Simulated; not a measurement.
Consider P2W.

```cif
data_structure
_symmetry_space_group_name_H-M 'P 1'
_symmetry_Int_Tables_number 1
_cell_length_a 3.1329
_cell_length_b 11.0780
_cell_length_c 4.9328
_cell_angle_alpha 90.000
_cell_angle_beta 90.000
_cell_angle_gamma 90.000
_cell_volume 171.20
loop_
_atom_site_label
_atom_site_type_symbol
_atom_site_fract_x
_atom_site_fract_y
_atom_site_fract_z
_atom_site_occupancy
P1 P 0.00000 0.43002 0.11746 1
P2 P 0.50000 0.93002 0.11746 1
P3 P 0.00000 0.56998 0.61746 1
P4 P 0.50000 0.06998 0.61746 1
P5 P 0.00000 0.29714 0.79947 1
P6 P 0.50000 0.79714 0.79947 1
P7 P 0.00000 0.70286 0.29947 1
P8 P 0.50000 0.20286 0.29947 1
W1 W 0.00000 0.09321 0.00007 1
W2 W 0.50000 0.59321 0.00007 1
W3 W 0.00000 0.90679 0.50007 1
W4 W 0.50000 0.40679 0.50007 1
```

Space group Cmc2₁.

Computed with DFT LDA, scalar-relativistic, plane waves, PAW.

**What will maps of the valence pseudo-density and electron localisation function show?**

P–W (2.46 Å): ρ is about 0.57 e/Å³ halfway; the ELF peaks at about 0.85 in the valence shell of P, 0.8 Å from its nucleus, and is about 0.50 at the midpoint.

**Does the calculation make it a metal, or give it a gap?**

It has no gap at the Fermi level at this level of theory.

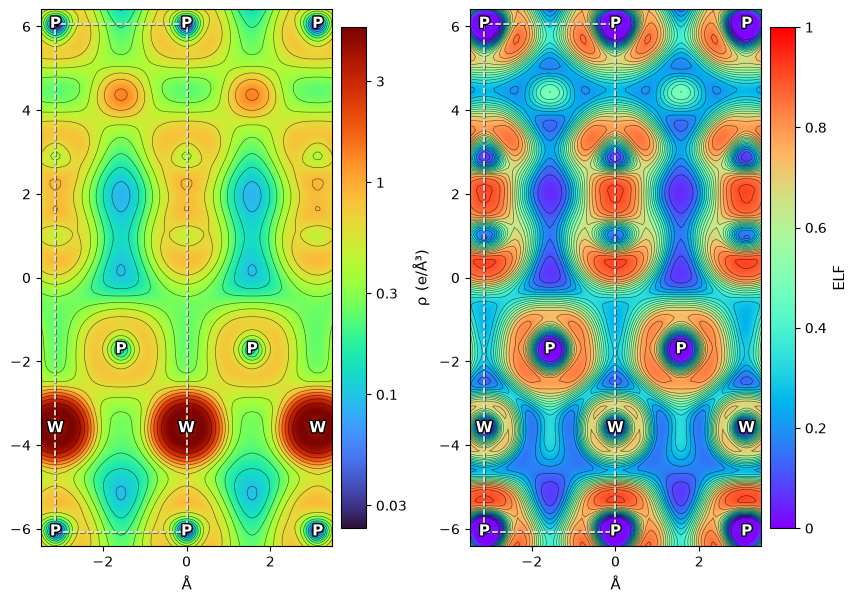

Computed valence pseudo-density and electron localisation function on the (011̄) plane of the conventional cell, in this order. Atoms just off the plane (P, 0.4 Å away and W, 0.9 Å away) can leave unmarked features too.

Run time: a run of the LDA cell relaxation behind this (6 atoms in its input) took 42 s (wall time) on 4 threads of Intel Xeon 6975P-C (Granite Rapids), with a peak memory of 0.77 GiB. Command: `dft run input.yaml --threads 4 --pin off --max-ram 10240MiB --backend cpu --events-out ev --progress --plain --runs-dir out`. The host was shared, and the program was a development build.
